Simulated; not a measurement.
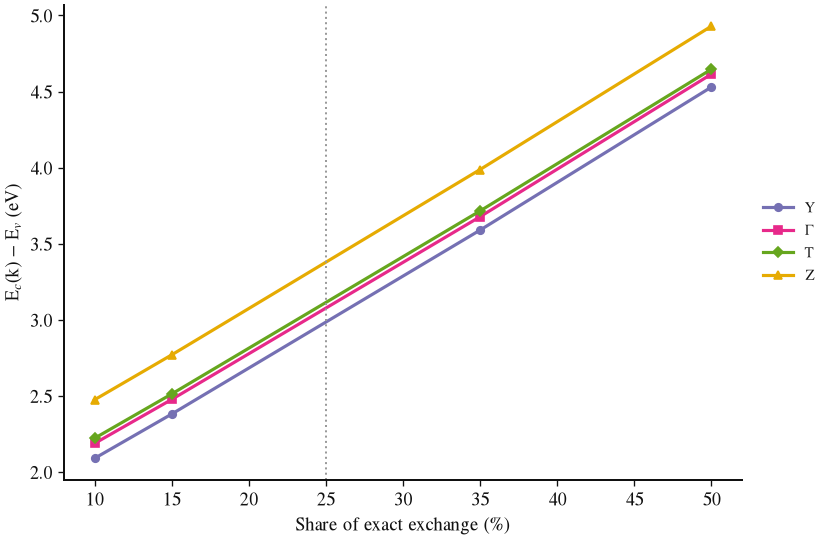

Lowest conduction level at each named k point, counted from the valence-band top at R. In reduced coordinates of the cell that was run, Y is (−0.5, −0.5, 0), T is (−0.5, −0.5, −0.5), Z is (0, 0, −0.5) and R is (0, −0.5, −0.5). One run is left out (dotted line).

System: I, space group Cmce, 4 atoms in the primitive cell; a = 4.35 Å, b = 4.35 Å, c = 9.79 Å, α = 90.00°, β = 90.00°, γ = 66.76°. The share of exact exchange is varied in an unscreened hybrid of r2SCAN base. Level of theory: built-in PAW, no spin polarisation, no spin-orbit coupling, 4×4×2 k mesh, 500 eV cutoff.

```csv
exact exchange,Y (eV),Γ (eV),T (eV),Z (eV)
10 %,2.09,2.19,2.22,2.47
15 %,2.38,2.48,2.51,2.77
35 %,3.59,3.68,3.72,3.99
50 %,4.53,4.62,4.65,4.93
```

Q: Estimate the values at 25 %.

A: Fits through the other points give 2.98 eV at Y, 3.07 eV at Γ, 3.11 eV at T and 3.37 eV at Z (parabolas). The run itself gives 2.98, 3.07, 3.11 and 3.37 eV, within 0.01 eV of the estimates.

Q: How fast do the levels move with the share?

A: Straight lines have slopes of +0.61 at Y, +0.61 at Γ, +0.61 at T and +0.61 at Z (eV for each 10 % of exact exchange).

Spin-orbit coupling is left out, which matters for I. The k mesh is thin for exact exchange. The PAW data sets were made with another functional. Shares of exact exchange of 40 % or more usually overstate gaps.

Cost: 5 timed runs behind this (inputs of 4 atoms) took 79 s to 1.8 min of wall time each (median 84 s), on 2 threads of Arm Neoverse V2. Launch command: `dft run input.yaml --threads 2 --pin off --max-ram 5632MiB --backend cpu --events-out ev --progress --plain --runs-dir out`. The hosts were shared with other jobs. The program was a development build.
